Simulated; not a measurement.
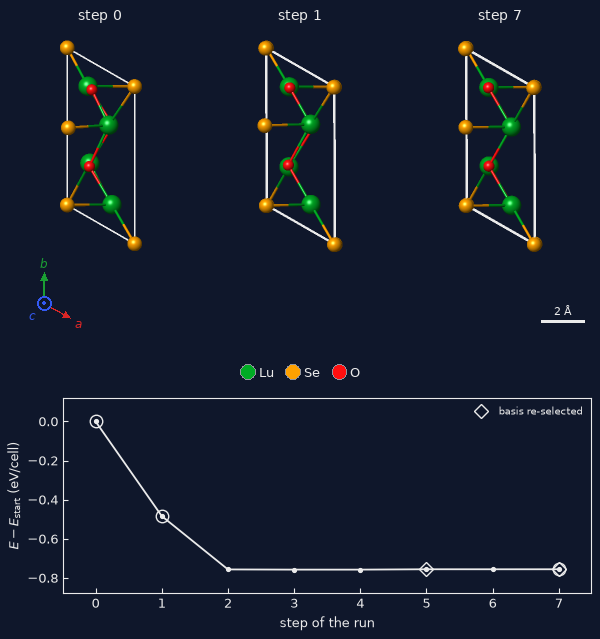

Frames of a relaxation of a crystal of Lu2SeO2 (built on the database structure type), marked on the history of the run. The picture is a ball-and-stick view of the cell of the calculation, seen along the c axis.

Case: shaken.

Theory: DFT, PBEsol, plane waves, PAW.

Input file:
```yaml
crystal:
  lattice:
    - [3.6854848935, -0.0068225072, 0.0101114004]
    - [-3.6973018226, 6.4677542403, 0.0352835981]
    - [0.0180572496, 0.0468045068, 6.7141738527]
  atoms:
    - { symbol: Lu, position: [0.335462677, 0.3492959454, 0.2910965078] }
    - { symbol: Lu, position: [0.6631314038, 0.1668124195, 0.7033090388] }
    - { symbol: Se, position: [-0.0002114815, 0.0006446548, -0.0009598482] }
    - { symbol: O, position: [0.3293439371, 0.3266474829, 0.6186948247] }
    - { symbol: O, position: [0.6461511135, 0.1642177722, 0.3758506958] }
    - { symbol: Lu, position: [0.307244111, 0.8317640239, 0.2911028237] }
    - { symbol: Lu, position: [0.6153222313, 0.660495371, 0.7083020487] }
    - { symbol: Se, position: [0.0161482819, 0.4952589698, -0.0066875229] }
    - { symbol: O, position: [0.3649412112, 0.8233233434, 0.6238420317] }
    - { symbol: O, position: [0.6768638047, 0.6744049932, 0.3834871525] }
kpoints:
  mp_grid: { grid: [6, 6, 4] }
hamiltonian:
  xc: pbesol
scf:
  occupations: { method: fermi_dirac, width: 0.05 }
relax:
  f_tol: 0.01
  cell: {}
  max_steps: 120
```

Run as
```bash
dft run input.yaml --threads 2 --pin off --max-ram 2211MiB --backend cpu --events-out ev --progress --plain --runs-dir out
```

> Describe the path.

The atom that moves furthest relative to the cell is O9 (0.18 Å along [−3 1 0]). Largest moves by element: O 0.18 Å, Lu 0.16 Å, Se 0.10 Å. Cell: a 3.686 → 3.716 Å (+0.8 %), b 7.450 → 7.432 Å (−0.2 %), c 6.714 → 6.639 Å (−1.1 %), α 89.5° → 90.0°, β 89.7° → 90.0°, γ 119.9° → 120.0°. Volume −0.7 %. Some distances before and after: Lu7–O9 1.937 → 2.215 Å, Lu7–O9 (another image) 2.461 → 2.215 Å, Lu7–Se8 2.694 → 2.887 Å, Lu7–Se8 (another image) 3.026 → 2.887 Å. Bond angles that change, for instance: Lu6–O9–Lu7 112.7° → 104.4°, Lu6–O10–Lu7 111.7° → 104.4°, Lu2–O9–Lu7 107.0° → 114.0°. The space group (tolerance 0.01 Å) goes from P1 (No. 1) to P-3m1 (No. 164). After 5 accepted moves (7 points after the start) the energy has fallen by 0.756 eV per cell of the calculation. Largest force component: 3.3 eV/Å at the start, 0.00057 eV/Å at the end. The pressure goes from 1.89 to 0.00 GPa. The SCF was repeated twice at an unchanged geometry on a basis and grid sized afresh for the cell, which shifted the energy by 1.9 meV per cell of the calculation at most. Energy changes below include the shifts from bases selected anew. From step 0 to 1: Se8 moves most (0.20 Å), volume −1.7 %, energy −0.484 eV per cell of the calculation. From step 1 to 7: O10 moves most (0.11 Å), volume +1.1 %, energy −0.272 eV per cell of the calculation.

```tsv
step	E − E(0), meV/atom	largest force component, eV/Å	pressure, GPa	volume, Å³/atom	note
0	0.00	3.2628	1.89	15.987	
1	-48.37	1.3296	1.79	15.710	
2	-75.64	0.0748	0.18	15.851	
3	-75.73	0.0266	0.05	15.879	
4	-75.73	0.0007	-0.01	15.882	
5	-75.55	0.0015	-0.02	15.882	same geometry, new basis
6	-75.56	0.0006	0.00	15.879	
7	-75.55	0.0006	0.00	15.879	same geometry, new basis
```

The PBEsol relaxation behind this (10 atoms in its input) took 9.6 min on 2 threads of AMD EPYC 7R43 (Zen 3), with a peak memory of 1.2 GiB. The host was shared, and the program was a development build.
